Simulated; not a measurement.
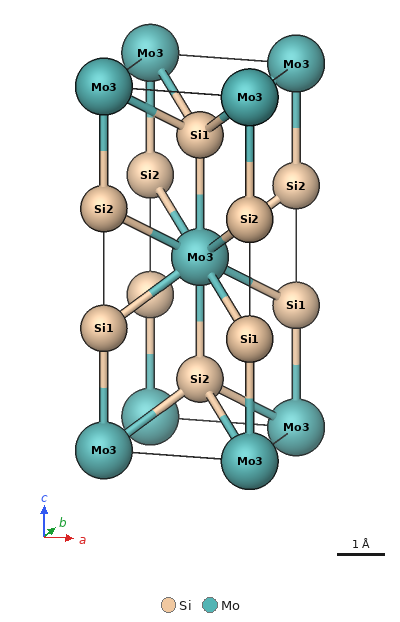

Figure 1. The input geometry (ball-and-stick view of the cell 2 times as large as that of the calculation, set on its symmetry axes, seen slightly off an axis; atoms are numbered from 1 in the order of the input). An atom can appear more than once, as a periodic image.

Run report: MoSi2, geometry relaxation (part 1 of 2)

- system: MoSi2 (3 atoms in the cell)
- method: DFT PBE, scalar-relativistic, plane waves, PAW, no spin polarisation

The structure derives from an entry of the Crystallography Open Database. It belongs to a series of runs on one base structure; here: volume × 1.040. Figures and captions count atoms from 1; the log counts them from 0 in places.

The program's output
```
Engine: dft, aarch64-unknown-linux-gnu
Pseudopotentials: kind: paw
Pseudopotential: Si, paw, valence charge 4, recommended cutoff 420 eV (normal), Si.paw
Pseudopotential: Mo, paw, valence charge 14, recommended cutoff 420 eV (normal), Mo.paw
Functional definition: PBE
  parameter kappa = 0.804
  parameter beta = 0.06672455060314922
  exchange = pbe_x(kappa = kappa, mu = beta*pi^2/3)
  correlation = pbe_c(beta = beta)
Crystal: 3 atoms, lattice volume = 42.370 Å³
Basis set: ecut = 420 eV, 849 PW (Γ), exchange–correlation on 64×64×64 points (8 copies of the dense FFT grid, shifted against one another)
Bands: 15, of which v1, the nominal top of the filled ones, is band 11 counted from 1 (10 counted from 0)
Symmetry: 16 space group operations
Space group: I4/mmm (ITA 139), of the structure as read, at distance tolerance 3.5e-5 Å
k-points: 244 of 2744
Non-local potential: Si, projectors of the file, l = 0: 2, l = 1: 2, l = 2: 2
Non-local potential: Mo, projectors of the file, l = 0: 3, l = 1: 2, l = 2: 2, l = 3: 1
PAW form: soft (Blöchl's): semilocal exchange-correlation on the pseudo side does not see the compensation charge
PAW one-centre angular grid: Si, 110 points (default); XC on 64 Gauss nodes
PAW one-centre angular grid: Mo, 590 points (default); XC on 64 Gauss nodes
Initial density: superposition of atomic densities (neutral atoms: chi_scale 0, normalization atom), corrected by the library's trained network
Initial wavefunctions: pseudopotential atomic-orbital guess
Functional: x = pbe(κ = 0.804, μ = 0.2195149727645171), c = pbe(β = 0.06672455060314922)
SCF iter   1: F=—  HF=-6229.086582 eV  |F-HF|=—  |Δ(HF+E_count)|=         —  Δρ=4.07e-3  dr2=5.89e-3  ethr=1.77e-3  ⟨swp⟩=5.3  Hψ=20839  notcnv=0
preconditioner: auto → Kerker (q_TF=auto, 2.446 Å⁻¹)  [metal: Δε(μ)=0.035 eV  Ē_g=7.388 eV  σ=0.050 eV  W_gap=0.38  n_scr=10 (ndim 8)  ℏωp=21.3 eV  f_vac=0.000  D(μ)=0.32/eV (n_scr^D=0)]
SCF iter   2: F=—  HF=-6229.086237 eV  |F-HF|=—  |Δ(HF+E_count)|=   3.44e-4  Δρ=2.07e-3  dr2=1.34e-3  ethr=2.68e-5  ⟨swp⟩=1.4  Hψ=5776  notcnv=0
SCF iter   3: F=—  HF=-6229.086177 eV  |F-HF|=—  |Δ(HF+E_count)|=   5.99e-5  Δρ=5.15e-4  dr2=1.69e-4  ethr=6.07e-6  ⟨swp⟩=2.1  Hψ=6112  notcnv=0
SCF iter   4: F=—  HF=-6229.086152 eV  |F-HF|=—  |Δ(HF+E_count)|=   2.56e-5  Δρ=1.31e-4  dr2=6.26e-6  ethr=7.66e-7  ⟨swp⟩=2.6  Hψ=5107  notcnv=0
SCF iter   5: F=—  HF=-6229.086152 eV  |F-HF|=—  |Δ(HF+E_count)|=   1.32e-7  Δρ=2.19e-5  dr2=1.73e-7  ethr=2.85e-8  ⟨swp⟩=2.1  Hψ=5119  notcnv=0
SCF iter   6: F=-6229.086152 eV  HF=-6229.086152 eV  |F-HF|=5.22e-10  |Δ(HF+E_count)|=   9.60e-9  Δρ=3.89e-6  dr2=4.57e-9  ethr=4.55e-10  ⟨swp⟩=7.9  Hψ=22449  notcnv=0
SCF 1 converged in 6 iterations: F = -6229.086152 eV  dr2 = 4.57e-9
  greatest PAW one-centre occupation: 0.998 electrons in one spin orbital (limit 2), on the Mo atom at site 2 (counted from 0), in its partial waves of l = 0
relax step   1: F+E_penalty+E_count = -6229.08615199 eV  Δ(F+E_penalty+E_count) = +0.000e0 eV  max|allowed force component| = 4.825e-2 eV/Å  Δτ_max = 0.0000 Å  P = -7.403 GPa  Ω = 42.370 Å³  fix = [volume]  reactions: volume -7.403 GPa  (6 SCF iters, dr2 threshold 1.00e-7 eV, accepted)
Initial density: handed on by an earlier stage of this run
Initial wavefunctions: those handed on with the density
iter 1 solved again at ethr=5.00e-8 eV; its pass at ethr=3.10e-3 eV (dr2=1.10e-5 eV) is discarded
SCF iter   1: F=—  HF=-6229.086319 eV  |F-HF|=—  |Δ(HF+E_count)|=         —  Δρ=2.20e-4  dr2=1.43e-5  ethr=5.00e-8  ⟨swp⟩=2.0  Hψ=21827  notcnv=0
preconditioner: auto → none  [insulator: Δε(μ)=0.131 eV  Ē_g=7.385 eV  σ=0.050 eV  W_gap=0.57  n_scr=10 (ndim 8)  ℏωp=21.3 eV  f_vac=0.000  D(μ)=0.39/eV (n_scr^D=0)  ε∞_Penn≈9.4]
SCF iter   2: F=—  HF=-6229.086317 eV  |F-HF|=—  |Δ(HF+E_count)|=   1.98e-6  Δρ=8.30e-5  dr2=1.59e-6  ethr=5.00e-8  ⟨swp⟩=2.4  Hψ=5812  notcnv=0
iter 3 did not close the SCF: its close was put off for the readings that it lacked (scf_convergence_deferred on its scf_iter line)
SCF iter   3: F=-6229.086317 eV  HF=-6229.086317 eV  |F-HF|=9.90e-9  |Δ(HF+E_count)|=   3.51e-7  Δρ=1.35e-5  dr2=4.16e-8  ethr=7.24e-9  ⟨swp⟩=2.1  Hψ=5655  notcnv=0
iter 4 did not close the SCF: its close was put off for the readings that it lacked (scf_convergence_deferred on its scf_iter line)
SCF iter   4: F=-6229.086317 eV  HF=-6229.086317 eV  |F-HF|=1.32e-9  |Δ(HF+E_count)|=  1.55e-10  Δρ=2.92e-6  dr2=2.95e-9  ethr=1.89e-10  ⟨swp⟩=2.1  Hψ=5087  notcnv=0
iter 5 did not close the SCF: its close was put off for the readings that it lacked (scf_convergence_deferred on its scf_iter line)
SCF iter   5: F=-6229.086317 eV  HF=-6229.086317 eV  |F-HF|=1.91e-11  |Δ(HF+E_count)|=  3.43e-10  Δρ=5.21e-7  dr2=7.77e-11  ethr=1.34e-11  ⟨swp⟩=2.0  Hψ=5239  notcnv=0
SCF iter   6: F=-6229.086317 eV  HF=-6229.086317 eV  |F-HF|=9.09e-13  |Δ(HF+E_count)|=  4.55e-12  Δρ=9.83e-8  dr2=2.07e-12  ethr=1.00e-12  ⟨swp⟩=3.8  Hψ=15635  notcnv=0
SCF 2 converged in 6 iterations: F = -6229.086317 eV  dr2 = 2.07e-12
relax step   2: F+E_penalty+E_count = -6229.08631667 eV  Δ(F+E_penalty+E_count) = -1.647e-4 eV  max|allowed force component| = 5.871e-3 eV/Å  Δτ_max = 0.0024 Å  P = -7.333 GPa  Ω = 42.370 Å³  fix = [volume]  reactions: volume -7.333 GPa  (6 SCF iters, dr2 threshold 2.04e-7 eV, accepted)
iter 1 solved again at ethr=2.59e-8 eV; its pass at ethr=3.10e-3 eV (dr2=5.70e-6 eV) is discarded
SCF iter   1: F=—  HF=-6229.086331 eV  |F-HF|=—  |Δ(HF+E_count)|=         —  Δρ=9.18e-5  dr2=7.42e-6  ethr=2.59e-8  ⟨swp⟩=2.0  Hψ=21822  notcnv=0
preconditioner: auto → none  [insulator: Δε(μ)=0.133 eV  Ē_g=7.385 eV  σ=0.050 eV  W_gap=0.59  n_scr=10 (ndim 8)  ℏωp=21.3 eV  f_vac=0.000  D(μ)=0.39/eV (n_scr^D=0)  ε∞_Penn≈9.4]
SCF iter   2: F=—  HF=-6229.086331 eV  |F-HF|=—  |Δ(HF+E_count)|=   2.39e-7  Δρ=2.17e-5  dr2=1.75e-7  ethr=2.59e-8  ⟨swp⟩=2.0  Hψ=5229  notcnv=0
iter 3 did not close the SCF: its close was put off for the readings that it lacked (scf_convergence_deferred on its scf_iter line)
SCF iter   3: F=-6229.086331 eV  HF=-6229.086331 eV  |F-HF|=5.82e-9  |Δ(HF+E_count)|=   3.81e-8  Δρ=9.14e-6  dr2=2.37e-8  ethr=7.95e-10  ⟨swp⟩=2.6  Hψ=5478  notcnv=0
iter 4 did not close the SCF: its close was put off for the readings that it lacked (scf_convergence_deferred on its scf_iter line)
SCF iter   4: F=-6229.086331 eV  HF=-6229.086331 eV  |F-HF|=1.18e-10  |Δ(HF+E_count)|=   2.25e-9  Δρ=1.43e-6  dr2=3.35e-10  ethr=1.08e-10  ⟨swp⟩=2.3  Hψ=5524  notcnv=0
iter 5 did not close the SCF: its close was put off for the readings that it lacked (scf_convergence_deferred on its scf_iter line)
SCF iter   5: F=-6229.086331 eV  HF=-6229.086331 eV  |F-HF|=0.00e0  |Δ(HF+E_count)|=  1.60e-10  Δρ=2.35e-7  dr2=9.60e-12  ethr=1.52e-12  ⟨swp⟩=2.4  Hψ=6213  notcnv=0
SCF iter   6: F=-6229.086331 eV  HF=-6229.086331 eV  |F-HF|=1.82e-12  |Δ(HF+E_count)|=  5.46e-12  Δρ=3.16e-8  dr2=2.73e-13  ethr=1.00e-12  ⟨swp⟩=4.0  Hψ=14792  notcnv=0
SCF 3 converged in 6 iterations: F = -6229.086331 eV  dr2 = 2.73e-13
relax step   3: F+E_penalty+E_count = -6229.08633112 eV  Δ(F+E_penalty+E_count) = -1.444e-5 eV  max|allowed force component| = 7.240e-4 eV/Å  Δτ_max = 0.0005 Å  P = -7.335 GPa  Ω = 42.370 Å³  energy of the carried Pulay correction = +2.431e-16 eV  fix = [volume]  reactions: volume -7.335 GPa  (6 SCF iters, accepted)
Initial wavefunctions: pseudopotential atomic-orbital guess (no wavefunctions were taken with the density)
iter 1 solved again at ethr=2.25e-8 eV; its pass at ethr=3.10e-3 eV (dr2=4.96e-6 eV) is discarded
SCF iter   1: F=—  HF=-6229.086331 eV  |F-HF|=—  |Δ(HF+E_count)|=         —  Δρ=1.33e-6  dr2=1.60e-10  ethr=2.25e-8  ⟨swp⟩=3.1  Hψ=31689  notcnv=0
eigensolver tolerance schedule: the retry pair's looser diagonalisation over-reported the residual by 31063.33 of it (diagonalisation noise at 0.29 of the residual, at the tolerance the schedule requests for it); recorded, not acted on — ethr = c·dr2/N_el stays at c = 1.0e-1
preconditioner: auto → none  [insulator: Δε(μ)=0.132 eV  Ē_g=7.385 eV  σ=0.050 eV  W_gap=0.58  n_scr=10 (ndim 8)  ℏωp=21.3 eV  f_vac=0.000  D(μ)=0.39/eV (n_scr^D=0)  ε∞_Penn≈9.4]
SCF iter   2: F=—  HF=-6229.086331 eV  |F-HF|=—  |Δ(HF+E_count)|=   4.79e-8  Δρ=6.33e-7  dr2=5.73e-11  ethr=1.00e-12  ⟨swp⟩=3.1  Hψ=7705  notcnv=0
iter 3 did not close the SCF: its close was put off for the readings that it lacked (scf_convergence_deferred on its scf_iter line)
SCF iter   3: F=-6229.086331 eV  HF=-6229.086331 eV  |F-HF|=1.27e-11  |Δ(HF+E_count)|=  1.46e-11  Δρ=3.68e-7  dr2=1.21e-11  ethr=1.00e-12  ⟨swp⟩=1.0  Hψ=3660  notcnv=0
iter 4 did not close the SCF: its close was put off for the readings that it lacked (scf_convergence_deferred on its scf_iter line)
SCF iter   4: F=-6229.086331 eV  HF=-6229.086331 eV  |F-HF|=1.82e-12  |Δ(HF+E_count)|=  1.46e-11  Δρ=3.12e-8  dr2=1.59e-13  ethr=1.00e-12  ⟨swp⟩=1.0  Hψ=3660  notcnv=0
iter 5 did not close the SCF: its close was put off for the readings that it lacked (scf_convergence_deferred on its scf_iter line)
SCF iter   5: F=-6229.086331 eV  HF=-6229.086331 eV  |F-HF|=2.73e-12  |Δ(HF+E_count)|=  1.82e-12  Δρ=1.11e-8  dr2=4.02e-14  ethr=1.00e-12  ⟨swp⟩=1.0  Hψ=3660  notcnv=0
iter 6 did not close the SCF: its close was put off for the readings that it lacked (scf_convergence_deferred on its scf_iter line)
SCF iter   6: F=-6229.086331 eV  HF=-6229.086331 eV  |F-HF|=0.00e0  |Δ(HF+E_count)|=    0.00e0  Δρ=5.98e-9  dr2=1.13e-14  ethr=1.00e-12  ⟨swp⟩=1.0  Hψ=3660  notcnv=0
SCF iter   7: F=-6229.086331 eV  HF=-6229.086331 eV  |F-HF|=0.00e0  |Δ(HF+E_count)|=    0.00e0  Δρ=1.90e-9  dr2=1.03e-15  ethr=1.00e-12  ⟨swp⟩=2.0  Hψ=10014  notcnv=0
SCF 4 converged in 7 iterations: F = -6229.086331 eV  dr2 = 1.03e-15
relax step   4: F+E_penalty+E_count = -6229.08633131 eV  Δ(F+E_penalty+E_count) = -1.947e-7 eV  max|allowed force component| = 7.217e-4 eV/Å  Δτ_max = 0.0000 Å  P = -7.335 GPa  Ω = 42.370 Å³  fix = [volume]  reactions: volume -7.335 GPa  stress off target by 1.00e-2 GPa on what of the cell is left free  SCF on the basis re-selected at this cell (its energy is not comparable with the rows above)  (7 SCF iters)
```

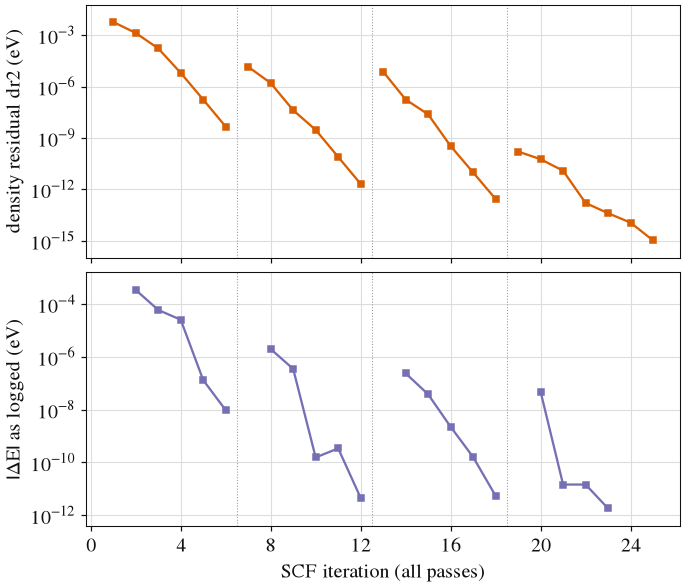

Figure 2. Convergence of the self-consistent field: density residual dr2 and size of the energy change against the SCF iteration. The dotted lines part the SCF passes of the relaxation: geometry steps, rejected trials and re-solves on a re-selected basis. The passes take 6, 6, 6 and 7 iterations.

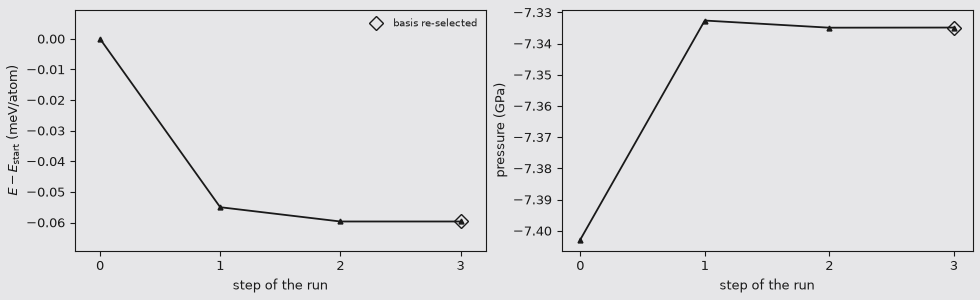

Figure 3. Progress of the relaxation, step by step (the first geometry is step 0 here and step 1 in the log). After 2 geometry steps the energy has fallen by 0.1 meV per atom. The largest force component goes from 0.048 to 0.00072 eV/Å. The pressure goes from −7.40 to −7.33 GPa. The atoms keep their places relative to the cell (all moves are under 0.005 Å). The space group stays I4/mmm (No. 139). A last SCF at the same geometry on a re-selected plane-wave basis shifts the energy by next to nothing (0.0 meV per atom). (Atoms are counted from 1 in the order of the input.)

Cost: the PBE fixed-volume relaxation behind this (3 atoms in its input) took 9 s of wall time on 4 threads of Arm Neoverse V2, with a peak memory of 0.47 GiB. Launch command: `dft run input.yaml --threads 4 --pin off --max-ram 7168MiB --backend cpu --events-out ev --progress --plain --runs-dir out`. The host was shared with other jobs. The program was a development build.
